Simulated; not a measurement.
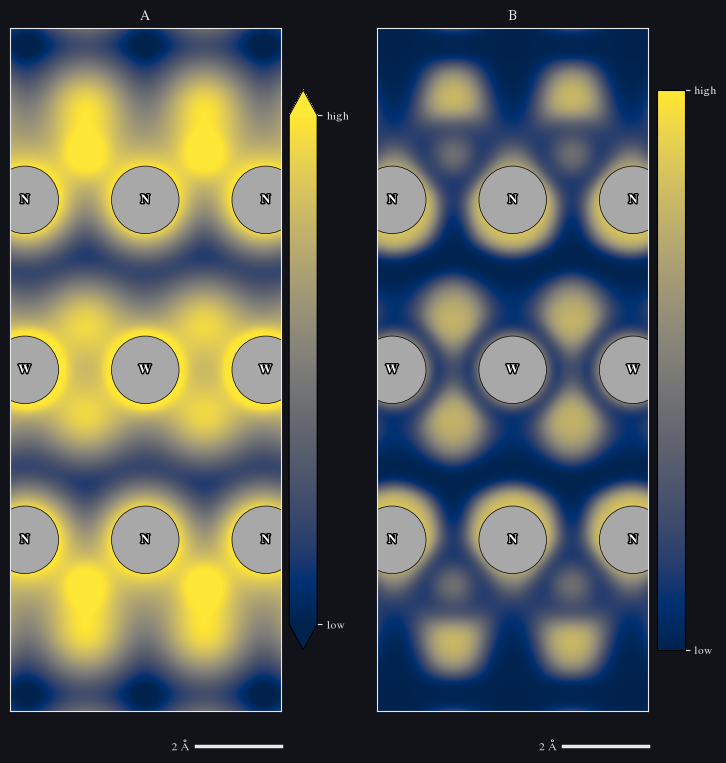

WN$_{2}$: 2 fields on the (010) plane of the conventional cell, with unlabelled colour scales. Grey discs cover the atomic cores.

Space group R-3m; computed pressure about 23 GPa in this cell.

Theory: DFT PBE+D3(BJ), scalar-relativistic, plane waves, PAW.

Question: Which field does each panel show? The fields are: electron localisation function and valence pseudo-density.

Answer: Panel A: valence pseudo-density. Panel B: electron localisation function. From the grid: W–W (2.84 Å): ρ is about 0.38 e/Å³ halfway; the ELF is about 0.25 at the midpoint: no shared electron pair shows on this line.

Time and hardware: the PBE+D3(BJ) single point behind this (3 atoms in its input) took 6 s (wall time) on one thread of AMD EPYC 9R45 (Zen 5), with a peak memory of 0.52 GiB. The host was shared, and the program was a development build.
